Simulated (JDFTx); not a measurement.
## Run report: CaHBr, geometry relaxation (part 3 of 3)

CaHBr (6 atoms in the cell); Kohn-Sham DFT of a periodic cell, PBEsol, PseudoDojo-SR-PBEsol-0.4.1-standard, no spin polarisation (JDFTx 1.7.0 (patched build)); cutoff 979.61 eV, 5×5×3 k-mesh, fermi-dirac of 0.05 eV. The structure derives from an entry of the Crystallography Open Database.

Geometry of the input (Å; fractional positions):
```
3.8580  0.0000  0.0000
0.0000  3.8580  0.0000
0.0000  0.0000  7.9110
Br 0.5000  0.0000  0.3300
Br 0.0000  0.5000  0.6700
Ca 0.5000  0.0000  0.8600
Ca 0.0000  0.5000  0.1400
H  0.5000  0.5000  0.0000
H  0.0000  0.0000  0.0000
```

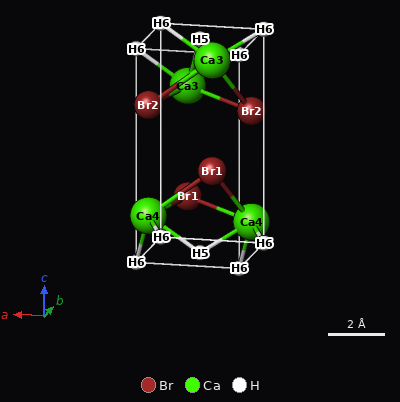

The geometry at step 5 of the log (ball-and-stick view of the cell of the calculation, seen at an oblique angle; atoms are numbered from 1 in the order of the input).

**Output, continued**
```
# Forces in Cartesian coordinates:
force Br   0.000000000000000  -0.000000000000000   0.000160252930923 1
force Br   0.000000000000000   0.000000000000000  -0.000160252930922 1
force Ca   0.000000000000000  -0.000000000000000  -0.000028115537607 1
force Ca   0.000000000000000  -0.000000000000000   0.000028115537607 1
force H   0.000000000000000   0.000000000000000   0.000000000000000 1
force H   0.000000000000000   0.000000000000000   0.000000000000000 1

# Energy components:
   Eewald =      -72.4030006761778822
       EH =       22.8964118065499811
     Eloc =      -82.2177931409991487
      Enl =       10.6854777926534137
      Exc =      -25.6256394475226585
 Exc_core =        7.8932269569192162
       KE =       36.4948344801426288
-------------------------------------
     Etot =     -102.2764822284344461
       TS =        0.0000000000000017
-------------------------------------
        F =     -102.2764822284344461

LatticeMinimize: Iter:   7  F: -102.276482228434446  |grad|_K:  3.616e-04  alpha:  1.000e+00  linmin:  2.128e-01

#--- Lowdin population analysis ---
# oxidation-state Br -0.633 -0.633
# oxidation-state Ca +1.568 +1.568
# oxidation-state H -0.667 -0.667

-------- Electronic minimization -----------
Will mix electronic density at each iteration.
	FillingsUpdate:  mu: +0.255347824  nElectrons: 36.000000
	FillingsUpdate:  mu: +0.255192902  nElectrons: 36.000000
SCF: Cycle:  0   F: -102.276482817577261   dF: -2.379e-06   |Residual|: 3.444e-04   |deigs|: 2.708e-06
	FillingsUpdate:  mu: +0.255215921  nElectrons: 36.000000
SCF: Cycle:  1   F: -102.276483206587315   dF: -3.890e-07   |Residual|: 1.721e-04   |deigs|: 2.112e-05
	FillingsUpdate:  mu: +0.255239310  nElectrons: 36.000000
[... 4 further cycles ...]
SCF: Cycle:  6   F: -102.276483350371109   dF: -5.805e-10   |Residual|: 1.781e-06   |deigs|: 1.406e-06
	FillingsUpdate:  mu: +0.255244851  nElectrons: 36.000000
SCF: Cycle:  7   F: -102.276483350649045   dF: -2.779e-10   |Residual|: 1.204e-06   |deigs|: 1.400e-06
SCF: Converged (|Delta E|<1.000000e-09 for 2 iters).

Setting wave functions to eigenvectors of Hamiltonian
# Lattice vectors:
R =
[      7.18124            0            0  ]
[            0      7.18124            0  ]
[            0            0      15.0017  ]
unit cell volume = 773.641

# Strain tensor in Cartesian coordinates:
[   -0.0149957            0            0  ]
[            0   -0.0149957            0  ]
[            0            0   0.00348411  ]

# Stress tensor in Cartesian coordinates [Eh/a0^3]:
[ -1.04903e-06            0            0  ]
[            0 -1.04903e-06            0  ]
[            0            0 -7.53326e-07  ]

# Ionic positions in lattice coordinates:
ion Br   0.500000000000000   0.000000000000000   0.324514752236147 1
ion Br  -0.000000000000000   0.500000000000000   0.675485247763853 1
ion Ca   0.500000000000000   0.000000000000000   0.839432180802234 1
ion Ca  -0.000000000000000   0.500000000000000   0.160567819197766 1
ion H   0.500000000000000   0.500000000000000   0.000000000000000 1
ion H   0.000000000000000   0.000000000000000   0.000000000000000 1

# Forces in Cartesian coordinates:
force Br   0.000000000000000   0.000000000000000   0.000041352532162 1
force Br   0.000000000000000  -0.000000000000000  -0.000041352532163 1
force Ca   0.000000000000000  -0.000000000000000  -0.000027975605666 1
force Ca   0.000000000000000  -0.000000000000000   0.000027975605667 1
force H  -0.000000000000000   0.000000000000000   0.000000000000000 1
force H   0.000000000000000   0.000000000000000   0.000000000000000 1

# Energy components:
   Eewald =      -72.4183325791022554
       EH =       22.8767698890288003
     Eloc =      -82.1816966431693317
      Enl =       10.6855522586098104
      Exc =      -25.6249539015989782
 Exc_core =        7.8932269546438301
       KE =       36.4929506709390878
-------------------------------------
     Etot =     -102.2764833506490447
       TS =        0.0000000000000017
-------------------------------------
        F =     -102.2764833506490447

LatticeMinimize: Iter:   8  F: -102.276483350649045  |grad|_K:  1.559e-04  alpha:  1.000e+00  linmin: -8.220e-02

#--- Lowdin population analysis ---
# oxidation-state Br -0.633 -0.633
# oxidation-state Ca +1.568 +1.568
# oxidation-state H -0.667 -0.667

-------- Electronic minimization -----------
Will mix electronic density at each iteration.
	FillingsUpdate:  mu: +0.255244851  nElectrons: 36.000000
	FillingsUpdate:  mu: +0.255091211  nElectrons: 36.000000
SCF: Cycle:  0   F: -102.276483490012708   dF: -6.729e-07   |Residual|: 1.730e-04   |deigs|: 1.724e-06
	FillingsUpdate:  mu: +0.255100134  nElectrons: 36.000000
SCF: Cycle:  1   F: -102.276483565057561   dF: -7.504e-08   |Residual|: 7.849e-05   |deigs|: 1.335e-05
	FillingsUpdate:  mu: +0.255107602  nElectrons: 36.000000
[... 3 further cycles ...]
SCF: Cycle:  5   F: -102.276483584397440   dF: -4.131e-10   |Residual|: 4.123e-06   |deigs|: 1.183e-06
	FillingsUpdate:  mu: +0.255107645  nElectrons: 36.000000
SCF: Cycle:  6   F: -102.276483584680108   dF: -2.827e-10   |Residual|: 9.378e-07   |deigs|: 2.087e-06
SCF: Converged (|Delta E|<1.000000e-09 for 2 iters).

Setting wave functions to eigenvectors of Hamiltonian
# Lattice vectors:
R =
[      7.18225            0            0  ]
[            0      7.18225            0  ]
[            0            0      15.0035  ]
unit cell volume = 773.949

# Strain tensor in Cartesian coordinates:
[   -0.0148569            0            0  ]
[            0   -0.0148569            0  ]
[            0            0   0.00360124  ]

# Stress tensor in Cartesian coordinates [Eh/a0^3]:
[ -2.46595e-07            0            0  ]
[            0 -2.46595e-07            0  ]
[            0            0 -3.80038e-09  ]

# Ionic positions in lattice coordinates:
ion Br   0.500000000000000   0.000000000000000   0.324596553142808 1
ion Br  -0.000000000000000   0.500000000000000   0.675403446857192 1
ion Ca   0.500000000000000   0.000000000000000   0.839383307058694 1
ion Ca  -0.000000000000000   0.500000000000000   0.160616692941306 1
ion H   0.500000000000000   0.500000000000000   0.000000000000000 1
ion H   0.000000000000000   0.000000000000000   0.000000000000000 1

# Forces in Cartesian coordinates:
force Br  -0.000000000000000   0.000000000000000  -0.000010253175461 1
force Br  -0.000000000000000   0.000000000000000   0.000010253175461 1
force Ca   0.000000000000000  -0.000000000000000  -0.000007760272567 1
force Ca   0.000000000000000  -0.000000000000000   0.000007760272568 1
force H   0.000000000000000  -0.000000000000000  -0.000000000000000 1
force H   0.000000000000000  -0.000000000000000  -0.000000000000000 1

# Energy components:
   Eewald =      -72.4183283642299074
       EH =       22.8711969405795372
     Eloc =      -82.1752237770821381
      Enl =       10.6855946303726164
      Exc =      -25.6244074083841937
 Exc_core =        7.8932269510615383
       KE =       36.4914574430024388
-------------------------------------
     Etot =     -102.2764835846801077
       TS =        0.0000000000000017
-------------------------------------
        F =     -102.2764835846801077

LatticeMinimize: Iter:   9  F: -102.276483584680108  |grad|_K:  3.435e-05  alpha:  1.000e+00  linmin: -7.328e-02

#--- Lowdin population analysis ---
# oxidation-state Br -0.633 -0.633
# oxidation-state Ca +1.568 +1.568
# oxidation-state H -0.667 -0.667

-------- Electronic minimization -----------
Will mix electronic density at each iteration.
	FillingsUpdate:  mu: +0.255107645  nElectrons: 36.000000
	FillingsUpdate:  mu: +0.255068776  nElectrons: 36.000000
SCF: Cycle:  0   F: -102.276483593120687   dF: -8.330e-09   |Residual|: 3.205e-05   |deigs|: 1.019e-06
	FillingsUpdate:  mu: +0.255068165  nElectrons: 36.000000
SCF: Cycle:  1   F: -102.276483596815979   dF: -3.695e-09   |Residual|: 2.357e-05   |deigs|: 1.807e-06
	FillingsUpdate:  mu: +0.255068179  nElectrons: 36.000000
SCF: Cycle:  2   F: -102.276483598936380   dF: -2.120e-09   |Residual|: 1.046e-05   |deigs|: 4.198e-06
	FillingsUpdate:  mu: +0.255067860  nElectrons: 36.000000
SCF: Cycle:  3   F: -102.276483599094959   dF: -1.586e-10   |Residual|: 5.419e-06   |deigs|: 1.601e-06
	FillingsUpdate:  mu: +0.255067163  nElectrons: 36.000000
SCF: Cycle:  4   F: -102.276483599273746   dF: -1.788e-10   |Residual|: 2.639e-06   |deigs|: 1.678e-06
SCF: Converged (|Delta E|<1.000000e-09 for 2 iters).

Setting wave functions to eigenvectors of Hamiltonian
# Lattice vectors:
R =
[      7.18264            0            0  ]
[            0      7.18264            0  ]
[            0            0      15.0036  ]
unit cell volume = 774.041

# Strain tensor in Cartesian coordinates:
[   -0.0148031            0            0  ]
[            0   -0.0148031            0  ]
[            0            0   0.00361074  ]

# Stress tensor in Cartesian coordinates [Eh/a0^3]:
[ -4.38821e-08            0            0  ]
[            0 -4.38821e-08            0  ]
[            0            0  8.41965e-08  ]

# Ionic positions in lattice coordinates:
ion Br   0.500000000000000   0.000000000000000   0.324586966301501 1
ion Br  -0.000000000000000   0.500000000000000   0.675413033698499 1
ion Ca   0.500000000000000   0.000000000000000   0.839380561112165 1
ion Ca  -0.000000000000000   0.500000000000000   0.160619438887835 1
ion H   0.500000000000000   0.500000000000000   0.000000000000000 1
ion H   0.000000000000000   0.000000000000000   0.000000000000000 1

# Forces in Cartesian coordinates:
force Br  -0.000000000000000   0.000000000000000  -0.000006783560272 1
force Br  -0.000000000000000   0.000000000000000   0.000006783560272 1
force Ca   0.000000000000000   0.000000000000000  -0.000005241069039 1
force Ca   0.000000000000000   0.000000000000000   0.000005241069039 1
force H   0.000000000000000  -0.000000000000000  -0.000000000000000 1
force H  -0.000000000000000   0.000000000000000  -0.000000000000000 1

# Energy components:
   Eewald =      -72.4152638502971655
       EH =       22.8725999611152879
     Eloc =      -82.1795059471339187
      Enl =       10.6855974753082297
      Exc =      -25.6242961699530234
 Exc_core =        7.8932269503631751
       KE =       36.4911579813236457
-------------------------------------
     Etot =     -102.2764835992737460
       TS =        0.0000000000000017
-------------------------------------
        F =     -102.2764835992737460

LatticeMinimize: Iter:  10  F: -102.276483599273746  |grad|_K:  1.495e-05  alpha:  1.000e+00  linmin: -2.968e-01
LatticeMinimize: Converged (|Delta F|<1.000000e-06 for 2 iters).

#--- Lowdin population analysis ---
# oxidation-state Br -0.633 -0.633
# oxidation-state Ca +1.568 +1.568
# oxidation-state H -0.667 -0.667

Dumping 'run.eigStats' ...
	eMin: -1.255030 at state 0 ( [ +0.000000 +0.000000 +0.000000 ] spin 0 )
	HOMO: +0.161143 at state 3 ( [ +0.000000 +0.200000 +0.333333 ] spin 0 )
	mu  : +0.255067
	LUMO: +0.307046 at state 1 ( [ +0.000000 +0.000000 +0.333333 ] spin 0 )
	eMax: +0.422529 at state 11 ( [ +0.400000 +0.400000 +0.333333 ] spin 0 )
	HOMO-LUMO gap: +0.145903
	Optical gap  : +0.148691 at state 1 ( [ +0.000000 +0.000000 +0.333333 ] spin 0 )
Done!
```

**Trajectory as extended XYZ (Å, eV, eV/Å), 11 frames, from step=0 to step=10**
```
6
Lattice="3.8580 0.0000 0.0000 0.0000 3.8580 0.0000 0.0000 0.0000 7.9110" Properties=species:S:1:pos:R:3:forces:R:3 step=0 energy=-2782.85480
Br    1.9290    0.0000    2.6106    0.0000   0.0000  -0.6285
Br    0.0000    1.9290    5.3004    0.0000   0.0000   0.6285
Ca    1.9290    0.0000    6.8034    0.0000   0.0000  -1.1393
Ca    0.0000    1.9290    1.1075    0.0000   0.0000   1.1393
H     1.9290    1.9290    0.0000    0.0000   0.0000   0.0000
H     0.0000    0.0000    0.0000    0.0000   0.0000   0.0000
6
Lattice="3.8550 0.0000 0.0000 0.0000 3.8550 0.0000 0.0000 0.0000 7.9064" Properties=species:S:1:pos:R:3:forces:R:3 step=1 energy=-2782.94789
Br    1.9275    0.0000    2.5897    0.0000   0.0000  -0.4626
Br    0.0000    1.9275    5.3167    0.0000   0.0000   0.4626
Ca    1.9275    0.0000    6.7643    0.0000   0.0000  -0.8709
Ca    0.0000    1.9275    1.1420    0.0000   0.0000   0.8709
H     1.9275    1.9275    0.0000    0.0000   0.0000   0.0000
H     0.0000    0.0000    0.0000    0.0000   0.0000   0.0000
6
Lattice="3.8410 0.0000 0.0000 0.0000 3.8410 0.0000 0.0000 0.0000 7.9075" Properties=species:S:1:pos:R:3:forces:R:3 step=2 energy=-2783.04154
Br    1.9205    0.0000    2.5652    0.0000   0.0000  -0.2220
Br    0.0000    1.9205    5.3424    0.0000   0.0000   0.2220
Ca    1.9205    0.0000    6.7124    0.0000   0.0000  -0.4815
Ca    0.0000    1.9205    1.1951    0.0000   0.0000   0.4815
H     1.9205    1.9205    0.0000    0.0000   0.0000   0.0000
H     0.0000    0.0000    0.0000    0.0000   0.0000   0.0000
6
Lattice="3.8201 0.0000 0.0000 0.0000 3.8201 0.0000 0.0000 0.0000 7.9191" Properties=species:S:1:pos:R:3:forces:R:3 step=3 energy=-2783.08127
Br    1.9100    0.0000    2.5513    0.0000   0.0000  -0.0036
Br    0.0000    1.9100    5.3679    0.0000   0.0000   0.0036
Ca    1.9100    0.0000    6.6692    0.0000   0.0000  -0.0937
Ca    0.0000    1.9100    1.2499    0.0000   0.0000   0.0937
H     1.9100    1.9100    0.0000    0.0000   0.0000   0.0000
H     0.0000    0.0000    0.0000    0.0000   0.0000   0.0000
6
Lattice="3.8123 0.0000 0.0000 0.0000 3.8123 0.0000 0.0000 0.0000 7.9276" Properties=species:S:1:pos:R:3:forces:R:3 step=4 energy=-2783.08370
Br    1.9062    0.0000    2.5554    0.0000   0.0000   0.0302
Br    0.0000    1.9062    5.3723    0.0000   0.0000  -0.0302
Ca    1.9062    0.0000    6.6635    0.0000   0.0000  -0.0097
Ca    0.0000    1.9062    1.2641    0.0000   0.0000   0.0097
H     1.9062    1.9062    0.0000    0.0000   0.0000   0.0000
H     0.0000    0.0000    0.0000    0.0000   0.0000   0.0000
6
Lattice="3.8085 0.0000 0.0000 0.0000 3.8085 0.0000 0.0000 0.0000 7.9335" Properties=species:S:1:pos:R:3:forces:R:3 step=5 energy=-2783.08432
Br    1.9042    0.0000    2.5618    0.0000   0.0000   0.0266
Br    0.0000    1.9042    5.3717    0.0000   0.0000  -0.0266
Ca    1.9042    0.0000    6.6652    0.0000   0.0000  -0.0060
Ca    0.0000    1.9042    1.2683    0.0000   0.0000   0.0060
H     1.9042    1.9042    0.0000    0.0000   0.0000   0.0000
H     0.0000    0.0000    0.0000    0.0000   0.0000   0.0000
6
Lattice="3.8042 0.0000 0.0000 0.0000 3.8042 0.0000 0.0000 0.0000 7.9434" Properties=species:S:1:pos:R:3:forces:R:3 step=6 energy=-2783.08478
Br    1.9021    0.0000    2.5797    0.0000   0.0000  -0.0077
Br    0.0000    1.9021    5.3637    0.0000   0.0000   0.0077
Ca    1.9021    0.0000    6.6658    0.0000   0.0000   0.0113
Ca    0.0000    1.9021    1.2776    0.0000   0.0000  -0.0113
H     1.9021    1.9021    0.0000    0.0000   0.0000   0.0000
H     0.0000    0.0000    0.0000    0.0000   0.0000   0.0000
6
Lattice="3.8000 0.0000 0.0000 0.0000 3.8000 0.0000 0.0000 0.0000 7.9369" Properties=species:S:1:pos:R:3:forces:R:3 step=7 energy=-2783.08486
Br    1.9000    0.0000    2.5738    0.0000   0.0000   0.0082
Br    0.0000    1.9000    5.3632    0.0000   0.0000  -0.0082
Ca    1.9000    0.0000    6.6632    0.0000   0.0000  -0.0014
Ca    0.0000    1.9000    1.2737    0.0000   0.0000   0.0014
H     1.9000    1.9000    0.0000    0.0000   0.0000   0.0000
H     0.0000    0.0000    0.0000    0.0000   0.0000   0.0000
6
Lattice="3.8001 0.0000 0.0000 0.0000 3.8001 0.0000 0.0000 0.0000 7.9386" Properties=species:S:1:pos:R:3:forces:R:3 step=8 energy=-2783.08489
Br    1.9001    0.0000    2.5762    0.0000   0.0000   0.0021
Br    0.0000    1.9001    5.3624    0.0000   0.0000  -0.0021
Ca    1.9001    0.0000    6.6639    0.0000   0.0000  -0.0014
Ca    0.0000    1.9001    1.2747    0.0000   0.0000   0.0014
H     1.9001    1.9001    0.0000    0.0000   0.0000   0.0000
H     0.0000    0.0000    0.0000    0.0000   0.0000   0.0000
6
Lattice="3.8007 0.0000 0.0000 0.0000 3.8007 0.0000 0.0000 0.0000 7.9395" Properties=species:S:1:pos:R:3:forces:R:3 step=9 energy=-2783.08490
Br    1.9003    0.0000    2.5771    0.0000   0.0000  -0.0005
Br    0.0000    1.9003    5.3624    0.0000   0.0000   0.0005
Ca    1.9003    0.0000    6.6643    0.0000   0.0000  -0.0004
Ca    0.0000    1.9003    1.2752    0.0000   0.0000   0.0004
H     1.9003    1.9003    0.0000    0.0000   0.0000   0.0000
H     0.0000    0.0000    0.0000    0.0000   0.0000   0.0000
6
Lattice="3.8009 0.0000 0.0000 0.0000 3.8009 0.0000 0.0000 0.0000 7.9396" Properties=species:S:1:pos:R:3:forces:R:3 step=10 energy=-2783.08490
Br    1.9004    0.0000    2.5771    0.0000   0.0000  -0.0003
Br    0.0000    1.9004    5.3625    0.0000   0.0000   0.0003
Ca    1.9004    0.0000    6.6643    0.0000   0.0000  -0.0003
Ca    0.0000    1.9004    1.2752    0.0000   0.0000   0.0003
H     1.9004    1.9004    0.0000    0.0000   0.0000   0.0000
H     0.0000    0.0000    0.0000    0.0000   0.0000   0.0000
```

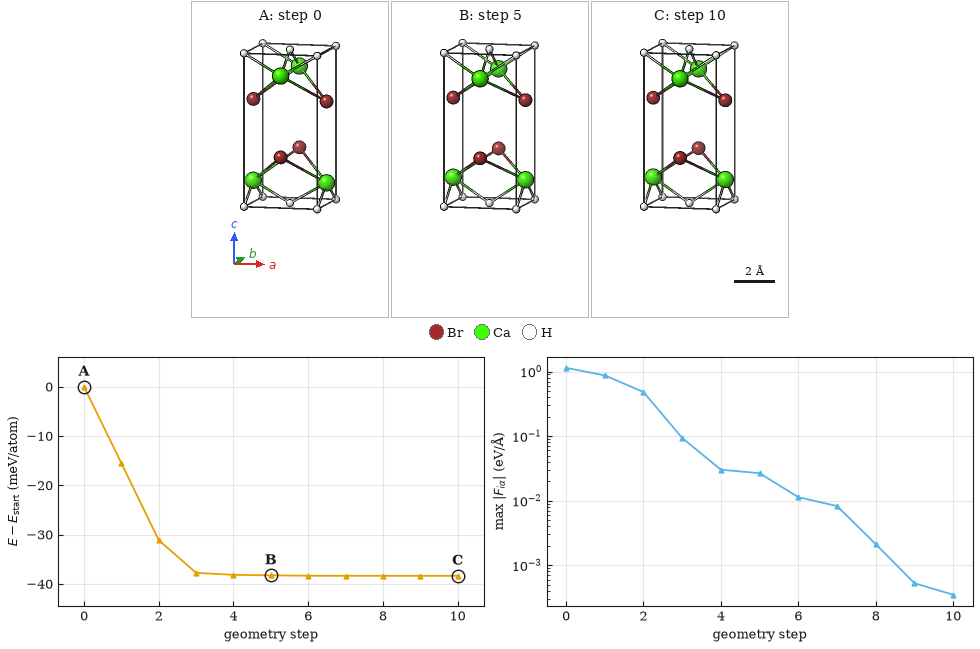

Frames of the relaxation (ball-and-stick view of the cell of the calculation, seen slightly off an axis) above the curves, on which the letters mark them (steps are counted from 0).

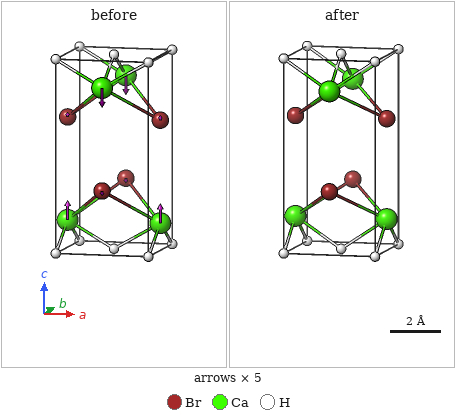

Before (left) and after (right) the relaxation, at one scale (ball-and-stick view of the cell of the calculation, seen slightly off an axis). The pink arrows give the displacements (without the part carried along by the change of the cell), magnified 5 times. The largest moves relative to the cell, 0.16 Å, are those of Ca3 and Ca4. Largest moves by element: Ca 0.16 Å, Br 0.04 Å. H stays in place. Cell: a = b 3.858 → 3.801 Å (−1.5 %), c 7.911 → 7.940 Å (+0.4 %). Volume −2.6 %. Distances before and after: Br1–Ca3 3.718 → 3.852 Å, Br1–Ca4 3.115 → 2.986 Å, Ca3–H5 2.224 → 2.289 Å. Among the angles that change: Ca3–H6–Ca3 120.3° → 112.3°, Ca4–Br1–Ca4 122.3° → 128.3°, Ca3–H6–Ca4 104.4° → 108.1°. The space group stays P4/nmm (No. 129). Over 10 geometry steps the energy falls by 38.4 meV per atom. Largest force component: 1.1 eV/Å at the start, 0.00035 eV/Å at the end. (Atoms are counted from 1 in the order of the input.)

**Summary**

```tsv
quantity	value
outcome	converged
space group (tolerance 0.01 Å)	P4/nmm (129)
electrons treated	36
free energy	−2783.0849 eV
gap on the k-point mesh	3.97 eV
pressure	0.00 GPa
final volume	114.70 Å³
largest force (length of the vector) at the end	under 0.001 eV/Å
final cell	a = 3.801 Å, b = 3.801 Å, c = 7.940 Å, α = 90.00°, β = 90.00°, γ = 90.00°
hardware	2 threads of Arm Neoverse V2, 24 GiB of memory available, shared host
wall time	12 min (CPU time 23 min)
peak memory	0.22 GiB
```

**Notes**

Points of doubt noted for this run: coarse mesh.
